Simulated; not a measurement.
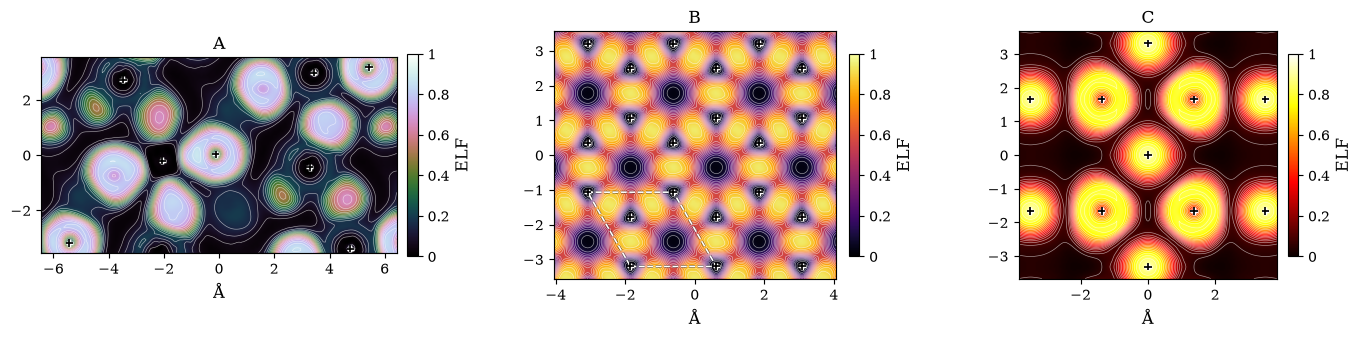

The electron localisation function of 3 systems, each on a plane through atoms (crosses mark nuclei in the plane).

Method: DFT PBE, scalar-relativistic, plane waves, PAW.

System 1: MnF2, the (010) plane of the cell of the magnetic structure. Space group P4₂/mnm; spin-polarised.

System 2: C, the (001) plane of the conventional cell. Space group P6₃/mmc; a generated structure, not necessarily the stable one.

System 3: AlGa3O6, the (11̄0) plane of the conventional cell. Space group P2/m; a generated structure, not necessarily the stable one.

```yaml
crystal:
  lattice:
    - [1.39174, 0.00000, -5.57899]
    - [0.00000, 3.03710, 0.00000]
    - [10.82225, 0.00000, 5.56651]
  atoms:
    - { symbol: Ga, position: [0.29715, 0.00000, 0.09084] }
    - { symbol: Ga, position: [0.70285, 0.00000, 0.90916] }
    - { symbol: Al, position: [0.34380, 0.00000, 0.65689] }
    - { symbol: Al, position: [0.65620, 0.00000, 0.34311] }
    - { symbol: O, position: [0.05642, 0.00000, 0.16711] }
    - { symbol: O, position: [0.94358, 0.00000, 0.83289] }
    - { symbol: O, position: [0.60924, 0.00000, 0.17957] }
    - { symbol: O, position: [0.39076, 0.00000, 0.82043] }
    - { symbol: O, position: [0.24210, 0.00000, 0.50026] }
    - { symbol: O, position: [0.75790, 0.00000, 0.49974] }
    - { symbol: Ga, position: [0.79351, 0.50000, 0.58826] }
    - { symbol: Ga, position: [0.20649, 0.50000, 0.41174] }
    - { symbol: Ga, position: [0.84404, 0.50000, 0.16181] }
    - { symbol: Ga, position: [0.15596, 0.50000, 0.83819] }
    - { symbol: O, position: [0.54520, 0.50000, 0.66054] }
    - { symbol: O, position: [0.45480, 0.50000, 0.33946] }
    - { symbol: O, position: [0.11412, 0.50000, 0.66976] }
    - { symbol: O, position: [0.88588, 0.50000, 0.33024] }
    - { symbol: O, position: [0.73846, 0.50000, 0.99746] }
    - { symbol: O, position: [0.26154, 0.50000, 0.00254] }
```

Question: Match each panel to its system.

Answer: Panel A is system 3, AlGa3O6: the plane holds Ga, Al and O. Panel B is system 2, C: the plane holds C. C–C (1.42 Å): the ELF peaks at about 0.95 between the atoms. Panel C is system 1, MnF2: the plane holds Mn and F. Mn–F (2.12 Å): the ELF peaks at about 0.80 in the valence shell of F, 0.6 Å from its nucleus, and drops to about 0.10 between the two atoms: no localised pair shows between them.

Wall times: PBE single point (20 atoms), 4.5 s on 8 threads; PBE cell relaxation (2 runs, 4 to 6 atoms), 97 s to 1.8 min each on 4 to 8 threads. They ran on AMD EPYC (Zen 3) or Intel Xeon at 2.5 GHz (Skylake/Cascade Lake). Launch command of the longest: `dft run input.yaml --threads 8 --pin off --max-ram 14336MiB --backend cpu --events-out ev --progress --plain --runs-dir out`. The times give a sense of scale, and aren't a controlled comparison. The hosts were shared, so the times are rough. The program was a development build.
